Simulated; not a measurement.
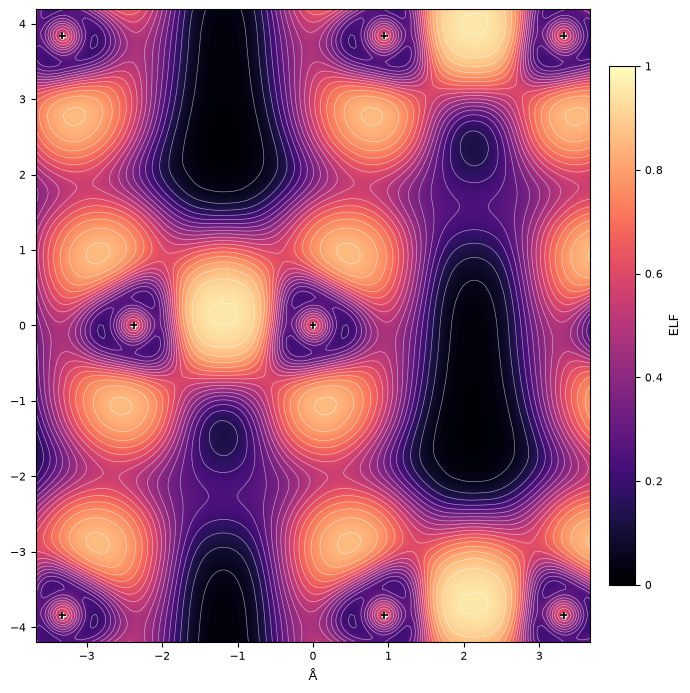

The electron localisation function on a plane through atoms (crosses mark nuclei in the plane).

Level of theory: DFT r2SCAN, scalar-relativistic, plane waves, PAW.

Candidates:
A. Si, a = 6.65 Å, b = 6.65 Å, c = 3.84 Å, α = 90.00°, β = 90.00°, γ = 90.00°. Space group I4/mmm; a cell that goes back to a database of computed crystals (as listed there, or changed since), not necessarily the ambient phase.
B. Ti$_{2}$O, a = 2.95 Å, b = 2.95 Å, c = 4.81 Å, α = 90.00°, β = 90.00°, γ = 120.00°. Space group P-3m1; computed without spin polarisation.

### Which candidate gave the map?

Candidate A: Si on the (101) plane of the conventional cell, which holds Si.

Timing: of two timed runs behind this, the shorter needed 12 s of wall time and the longer 2.9 min, on one thread of Intel Xeon Platinum 8259CL (Skylake/Cascade Lake) or Intel Xeon Platinum 8488C (Sapphire Rapids). Shared hosts; development build.
